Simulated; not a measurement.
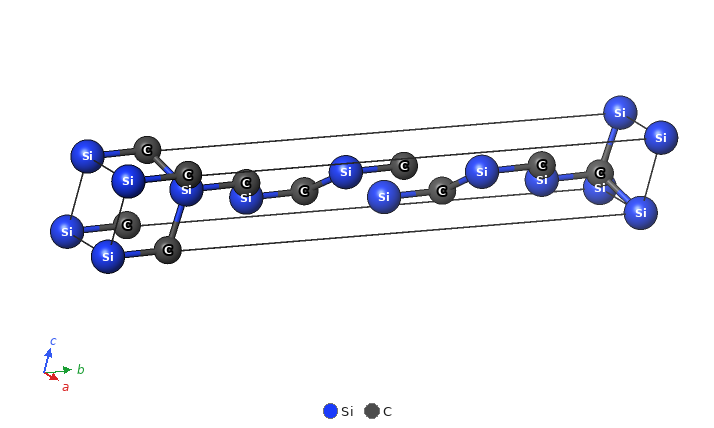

An orthographic ball-and-stick view of the structure, slightly off an axis. Atoms at the boundary of the simulation cell (the box) are drawn once for each face, edge or corner they touch.

```yaml
crystal:
  lattice:
    - [3.11518, 0.00000, 0.00000]
    - [-1.55759, 0.89927, 17.83479]
    - [1.55759, -2.69782, 0.00000]
  atoms:
    - { symbol: Si, position: [0.00000, 0.00000, 0.00000] }
    - { symbol: Si, position: [0.19100, 0.57300, 0.19100] }
    - { symbol: Si, position: [0.28600, 0.85800, 0.28600] }
    - { symbol: Si, position: [0.42900, 0.28700, 0.42900] }
    - { symbol: Si, position: [0.57100, 0.71300, 0.57100] }
    - { symbol: Si, position: [0.71400, 0.14200, 0.71400] }
    - { symbol: Si, position: [0.81000, 0.43000, 0.81000] }
    - { symbol: C, position: [0.03600, 0.10800, 0.03600] }
    - { symbol: C, position: [0.22600, 0.67800, 0.22600] }
    - { symbol: C, position: [0.32100, 0.96300, 0.32100] }
    - { symbol: C, position: [0.46400, 0.39200, 0.46400] }
    - { symbol: C, position: [0.60700, 0.82100, 0.60700] }
    - { symbol: C, position: [0.75000, 0.25000, 0.75000] }
    - { symbol: C, position: [0.84500, 0.53500, 0.84500] }
```

Method used: unnamed code, DFT, PAW plane waves, PBE. It ran with plane waves up to 420 eV, a 7×7×7 mesh of k-points, Fermi-Dirac smearing of 0.1 eV, no spin polarisation.

Predict the Bader charges.

Si +2.70 to +2.74 e; C -2.76 to -2.71 e.

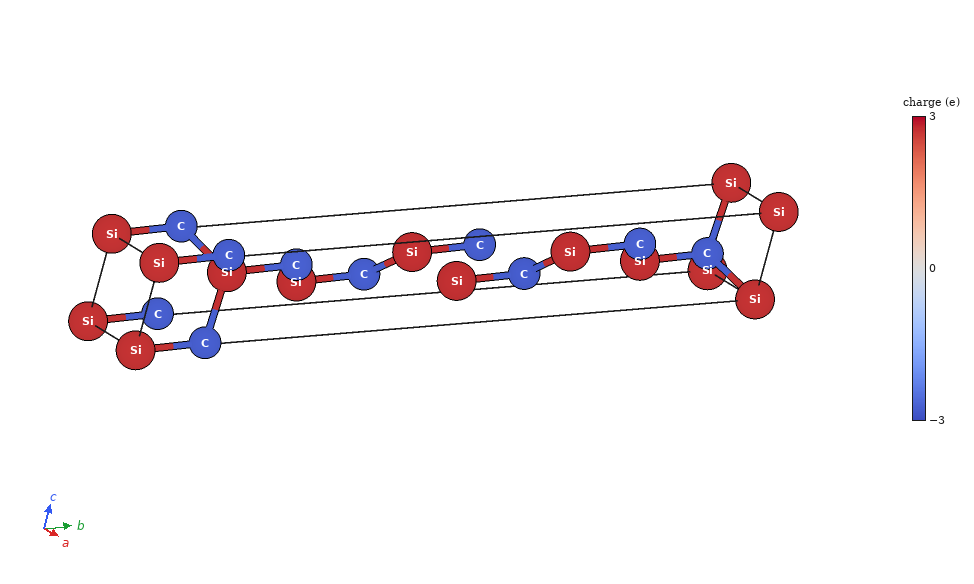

The atoms coloured by those charges.

The structure is a structure as deposited in the Crystallography Open Database, scaled to 104.2 % of the listed volume; no relaxation was done. It went into a calculation with the program.

At this level of theory the cell isn't at rest (force components up to 1.1 eV/Å), so its distances can differ from those at equilibrium, the more so the softer the solid.

The run behind this (14 atoms in its input) took 3.9 min (wall time) on one thread (processor not recorded). The program was a development build.
